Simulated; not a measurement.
The coordinates of a crystal:

```xyz
4
Lattice="3.2347 0.0000 0.0000 1.6173 3.0060 0.0000 0.8088 0.4481 10.9063" Properties=species:S:1:pos:R:3 pbc="T T T"
Sn    3.6391    2.8345    9.5430
Sn    2.0217    0.6196    1.3633
Sn    2.0217    2.3599    4.0899
Sn    3.6391    1.0942    6.8165
```

### Work out the structure from the coordinates.

The element is tin. It takes space group P-1 (No. 2) on a primitive triclinic lattice. The cell holds four atoms. The coordination, counted out to bonding distance, is Sn 11 to 12 (mean 11.5).

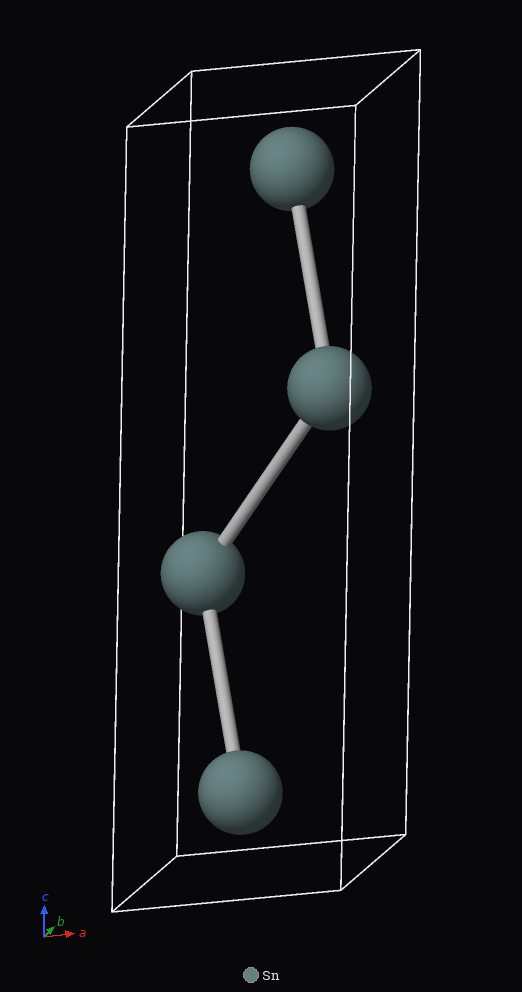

Shown here is a ball-and-stick view of the crystal, taken slightly off an axis. The box is the conventional unit cell; atoms on or close to its faces, edges and corners are drawn wherever they repeat. Colours: tin teal.

It derives from a structure as deposited in the Crystallography Open Database. The cell was then strained or its atoms displaced on purpose. It went into a calculation with the program.

Time and hardware: the PBEsol single point behind this (4 atoms in its input) took 46 s of wall time on 2 threads of AMD EPYC 9R45 (Zen 5), with a peak memory of 2.7 GiB. The host was shared, and the program was a development build.
